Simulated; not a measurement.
## Band-structure calculation, with input and output: Sb₂Pd (part 1 of 2)

- system: Sb₂Pd (Pa-3, 12 atoms in the cell)
- method: DFT r2SCAN, scalar-relativistic, plane waves, PAW, no spin polarisation

The structure derives from an entry of the Crystallography Open Database. Figures and captions count atoms from 1; the log counts them from 0 in places.

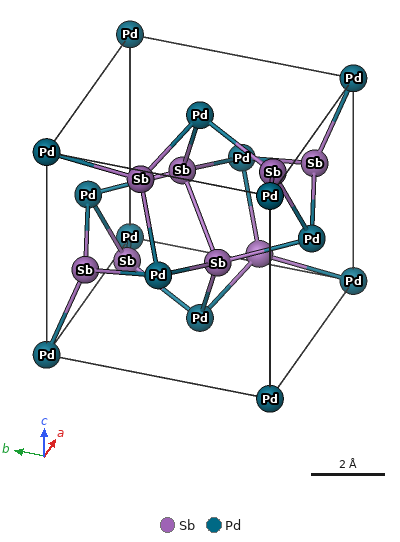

Fig. 1: The structure (ball-and-stick view of the cell of the calculation, seen at an oblique angle).

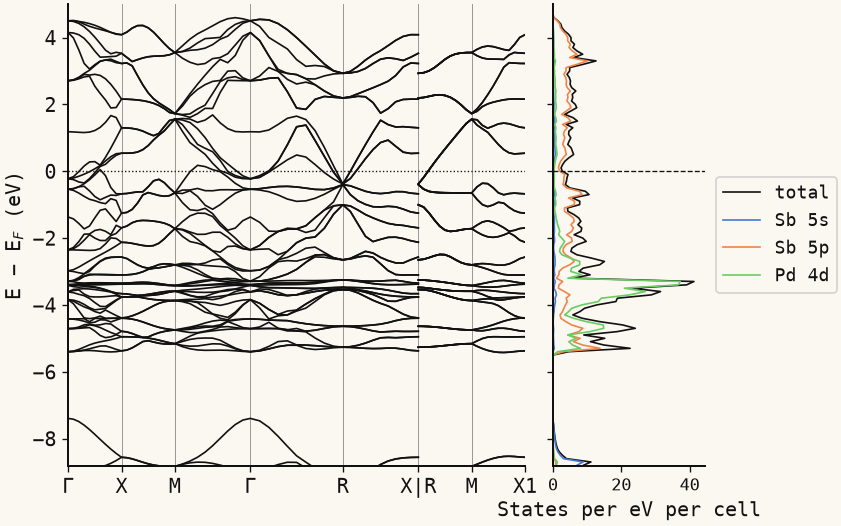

Fig. 2: Band structure along Γ–X–M–Γ–R–X|R–M–X1 and density of states (projected on Löwdin-orthogonalised atomic shells), with energies from the Fermi level. Bands cross the Fermi level: a metal at this level of theory.

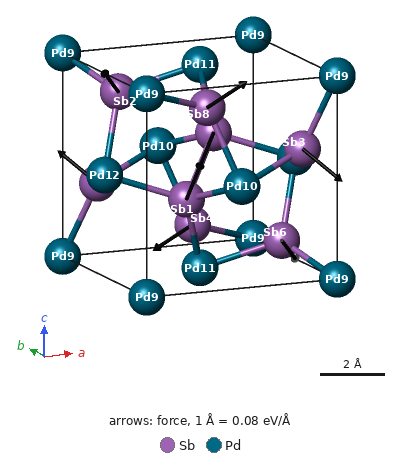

Fig. 3: Forces on the atoms as black arrows (ball-and-stick view of the cell of the calculation, seen slightly off an axis; atoms are numbered from 1 in the order of the input). The largest act on all 8 Sb atoms (0.13 eV/Å). The geometry is not a stationary point of this energy.

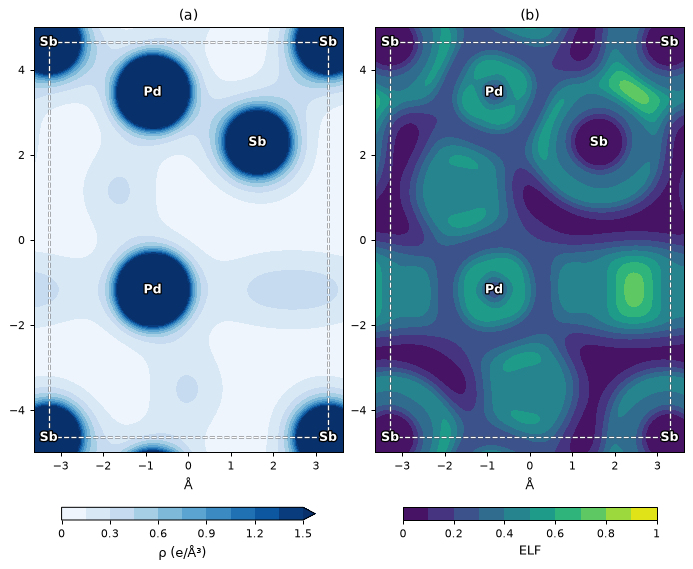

Fig. 4: (a) valence pseudo-density; (b) ELF on the (101) plane of the conventional cell. Sb–Pd (2.72 Å): ρ is about 0.39 e/Å³ halfway; the ELF is about 0.45 at the midpoint, which marks metallic bonding. Away from the nuclei the density in this plane falls to 0.05 e/Å³ at its lowest. The strong features right at Pd lie inside the PAW spheres (semicore, d or f shells) and say nothing about bonding. The plotted fields are those of the smooth pseudo-waves, so they aren't physical inside the PAW spheres.

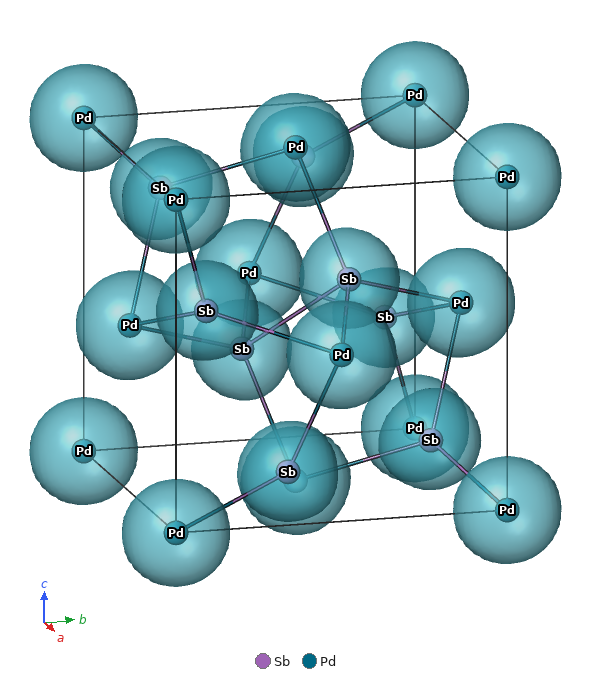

Fig. 5: Isosurface of the valence charge density (pseudo) at 0.6 e/Å³ (cyan), seen slightly off an axis. Sticks mark near contacts. The outline is the cell set on symmetry axes. At this value the density breaks into separate islands; it holds about 75 % of the electrons treated as valence (semicore included). It is pinched off along the Sb–Pd (2.72 Å) and Sb–Sb (2.88 Å) contacts. On the grid the lowest density along these lines, outside the cores, is 0.39 e/Å³ (Sb–Pd, 2.72 Å) and 0.39 e/Å³ (Sb–Sb, 2.88 Å).

These pictures come from the run below.

Input file:
```yaml
crystal:
  lattice:
    - [6.5670788392, 0.0, 0.0]
    - [0.0, 6.5670788392, 0.0]
    - [0.0, 0.0, 6.5670788392]
  atoms:
    - { symbol: Sb, position: [0.3734834873, 0.3734834873, 0.3734834873] }
    - { symbol: Sb, position: [0.1265165127, 0.6265165127, 0.8734834873] }
    - { symbol: Sb, position: [0.8734834873, 0.1265165127, 0.6265165127] }
    - { symbol: Sb, position: [0.6265165127, 0.8734834873, 0.1265165127] }
    - { symbol: Sb, position: [0.6265165127, 0.6265165127, 0.6265165127] }
    - { symbol: Sb, position: [0.8734834873, 0.3734834873, 0.1265165127] }
    - { symbol: Sb, position: [0.1265165127, 0.8734834873, 0.3734834873] }
    - { symbol: Sb, position: [0.3734834873, 0.1265165127, 0.8734834873] }
    - { symbol: Pd, position: [0.0, 0.0, 0.0] }
    - { symbol: Pd, position: [0.5, 0.0, 0.5] }
    - { symbol: Pd, position: [0.5, 0.5, 0.0] }
    - { symbol: Pd, position: [0.0, 0.5, 0.5] }
basis:
  ecutwfc: 500
kpoints:
  mp_grid: { grid: [6, 6, 6] }
  band_path:
    path:
      - [[0.0, 0.0, 0.0], [0.0, 0.5, 0.0], [0.5, 0.5, 0.0], [0.0, 0.0, 0.0], [0.5, 0.5, 0.5], [0.0, 0.5, 0.0]]
      - [[0.5, 0.5, 0.5], [0.5, 0.5, 0.0], [0.5, 0.0, 0.0]]
    npoints: 10
hamiltonian:
  xc: r2scan
scf:
  occupations: { method: gaussian, width: 0.1 }
  n_extra_bands: 30
output:
  forces: true
  stress: true
  eigenvalues: true
  populations: true
  dos: { projected: true, de: 0.02, nscf_kmesh: { grid: [9, 9, 9] } }
  bader: false
  write_density: true
  write_potential: true
  elf: true
  volumetric_format: npy
```

Launch command:
```bash
dft run input.yaml --threads 4 --pin off --max-ram 10240MiB --backend cpu --events-out ev --progress --plain --runs-dir out
```

Output:
```
scf.n_extra_bands = 30 over 96 filled bands (N_el = 192.0): the run solves 126 bands
Engine: dft, aarch64-unknown-linux-gnu
Pseudopotentials: kind: paw
Pseudopotential: Sb, paw, valence charge 15, recommended cutoff 500 eV (meta_gga), Sb.paw
Pseudopotential: Pd, paw, valence charge 18, recommended cutoff 500 eV (meta_gga), Pd.paw
Functional definition: r2SCAN
  parameter k0 = 0.174
  parameter k1 = 0.065
  parameter a1 = 4.9479
  exchange = r2scan_x(k0 = k0, k1 = k1, a1 = a1)
  correlation = r2scan_c
Crystal: 12 atoms, lattice volume = 283.215 Å³
Basis set: ecut = 500 eV, 7123 PW (Γ), exchange–correlation on 192×192×192 points (64 copies of the dense FFT grid, shifted against one another)
Bands: 126, of which v1, the nominal top of the filled ones, is band 96 counted from 1 (95 counted from 0)
Symmetry: 24 space group operations
Space group: Pa-3 (ITA 205), of the structure as read, at distance tolerance 6.6e-5 Å
k-points: 24 of 216
Non-local potential: Sb, projectors of the file, l = 0: 2, l = 1: 2, l = 2: 2, l = 3: 2
Non-local potential: Pd, projectors of the file, l = 0: 2, l = 1: 2, l = 2: 2, l = 3: 1
PAW form: soft (Blöchl's): semilocal exchange-correlation on the pseudo side does not see the compensation charge
PAW frozen core: Sb, regenerated for the run's functional (the file was generated under x = pbe(κ = 0.804, μ = 0.2195149727645171), c = pbe(β = 0.06672455060314922))
PAW frozen core: Pd, regenerated for the run's functional (the file was generated under x = pbe(κ = 0.804, μ = 0.2195149727645171), c = pbe(β = 0.06672455060314922))
PAW one-centre angular grid: Sb, 590 points (default); XC on 160 Gauss nodes
PAW one-centre angular grid: Pd, 590 points (default); XC on 160 Gauss nodes
Initial density: superposition of atomic densities (neutral atoms: chi_scale 0, normalization atom), corrected by the library's trained network
Initial wavefunctions: pseudopotential atomic-orbital guess
Functional: x = r2scan, c = r2scan; τ floored in thin density (d = 2e-4 eV/Å³)
SCF iter   1: F=—  HF=-79939.943807 eV  |F-HF|=—  |Δ(HF+E_count)|=         —  Δρ=7.16e-3  dr2=6.75e-2  dr2_τ=6.85e-2  ethr=1.77e-3  ⟨swp⟩=5.8  Hψ=11588  notcnv=0  defer=308
preconditioner: auto → Kerker (q_TF=auto, 2.557 Å⁻¹)  [metal: Δε(μ)=0.072 eV  Ē_g=10.235 eV  σ=0.100 eV  W_gap=0.37  n_scr=80 (ndim 8)  ℏωp=19.7 eV  f_vac=0.000  D(μ)=3.98/eV (n_scr^D=18)]
SCF iter   2: F=—  HF=-79940.105917 eV  |F-HF|=—  |Δ(HF+E_count)|=   1.62e-1  Δρ=4.41e-3  dr2=2.65e-2  dr2_τ=1.21e-3  ethr=3.52e-5  ⟨swp⟩=2.0  Hψ=4537  notcnv=0  defer=427
preconditioner: auto → Resta (q_TF=auto, 2.557 Å⁻¹)  ε∞=4.7  [insulator: Δε(μ)=0.110 eV  Ē_g=10.227 eV  σ=0.100 eV  W_gap=0.51  n_scr=80 (ndim 8)  ℏωp=19.7 eV  f_vac=0.000  D(μ)=3.79/eV (n_scr^D=18)  ε∞_Penn≈4.7]
SCF iter   3: F=—  HF=-79940.111357 eV  |F-HF|=—  |Δ(HF+E_count)|=   5.44e-3  Δρ=2.31e-3  dr2=2.16e-2  dr2_τ=1.38e-3  ethr=1.38e-5  ⟨swp⟩=2.0  Hψ=4814  notcnv=0  defer=427
SCF iter   4: F=—  HF=-79940.108653 eV  |F-HF|=—  |Δ(HF+E_count)|=   2.70e-3  Δρ=4.23e-4  dr2=7.09e-4  dr2_τ=1.18e-4  ethr=1.12e-5  ⟨swp⟩=2.0  Hψ=3186  notcnv=0  defer=427
SCF iter   5: F=—  HF=-79940.108787 eV  |F-HF|=—  |Δ(HF+E_count)|=   1.34e-4  Δρ=2.13e-4  dr2=1.58e-4  dr2_τ=1.86e-6  ethr=3.69e-7  ⟨swp⟩=2.0  Hψ=3429  notcnv=0  defer=427
SCF iter   6: F=—  HF=-79940.108825 eV  |F-HF|=—  |Δ(HF+E_count)|=   3.79e-5  Δρ=4.16e-5  dr2=6.91e-6  dr2_τ=2.57e-7  ethr=8.20e-8  ⟨swp⟩=2.0  Hψ=3482  notcnv=0  defer=427
SCF iter   7: F=—  HF=-79940.109042 eV  |F-HF|=—  |Δ(HF+E_count)|=   2.17e-4  Δρ=1.29e-5  dr2=4.85e-7  dr2_τ=1.53e-8  ethr=3.60e-9  ⟨swp⟩=2.0  Hψ=4442  notcnv=0  defer=427
SCF iter   8: F=-79940.109042 eV  HF=-79940.109042 eV  |F-HF|=1.39e-8  |Δ(HF+E_count)|=   1.79e-7  Δρ=4.80e-6  dr2=5.41e-8  dr2_τ=1.52e-9  ethr=5.21e-11  ⟨swp⟩=19.1  Hψ=24653  notcnv=0
SCF 1 converged in 8 iterations: F = -79940.109042 eV  dr2 = 5.41e-8
  greatest PAW one-centre occupation: 1.003 electrons in one spin orbital (limit 2), on the Pd atom at site 11 (counted from 0), in its partial waves of l = 0
NSCF: frozen V_eff on 72 k-points
NSCF: frozen V_eff on 45 k-points
SCF converged after 8 iterations
Free energy (F): -79940.109042 eV
Harris-Foulkes:  -79940.109042 eV  (|F-HF|=1.39e-8)
Internal energy: -79940.090128 eV  (E = F + TS)
E sigma→0 (E₀):  -79940.099585 eV
Entropy (-TS):   -0.018914 eV (-1.576 meV/atom)
Fermi energy:    12.587203 eV
--- Per-component energies (eV) ---
  E_band       = -2288.342630
  E_kinetic    = 3707.125355
  E_local      = -21634.352804  (includes V_loc(G=0)·N_el)
  E_nonlocal   = 3772.961489
  E_hartree    = 9474.119244
  E_xc         = -1660.672171
  E_vxc        = -1755.290359  (∫ρ·V_xc dr)
  E_paw        = -51907.281754  (= ΣΔE_a)
  E_vpaw       = -5451.946339  (= ΣTr[D̂ρ^β])
  E_aug_tail   = 0.000431  (compensation charges beyond the density's cutoff)
  E_vtau       = 124.901148  (kinetic-family band-sum trace: ∫τ·v_τ [+ j·A + Jᵃ·Aᵃ] dr)
  E_ewald      = -21694.229866
  E_core_change = 2.239949  (= ΣΔE_core)
  E_smearing   = -0.018914  (= −TS)
  E_closure    = -0.000000  (closes the sum)
  Σ components = -79940.109042   (vs F -79940.109042, Δ=0.00e0)
--- Forces (eV/Å), atoms counted from 1 ---
  atom   1  Sb     0.07688006     0.07688006     0.07688006
  atom   2  Sb    -0.07688006    -0.07688006     0.07688006
  atom   3  Sb     0.07688006    -0.07688006    -0.07688006
  atom   4  Sb    -0.07688006     0.07688006    -0.07688006
  atom   5  Sb    -0.07688006    -0.07688006    -0.07688006
  atom   6  Sb     0.07688006     0.07688006    -0.07688006
  atom   7  Sb    -0.07688006     0.07688006     0.07688006
  atom   8  Sb     0.07688006    -0.07688006     0.07688006
  atom   9  Pd     0.00000000    -0.00000000     0.00000000
  atom  10  Pd     0.00000000    -0.00000000     0.00000000
  atom  11  Pd     0.00000000     0.00000000    -0.00000000
  atom  12  Pd     0.00000000     0.00000000     0.00000000
  max |Σ_I F_I| component: 4.16e-17 eV/Å
```

A run of the r2SCAN single point behind this (12 atoms in its input) took 98 s of wall time on 4 threads of Arm Neoverse V2, with a peak memory of 2.7 GiB. The host was shared, and the program was a development build.
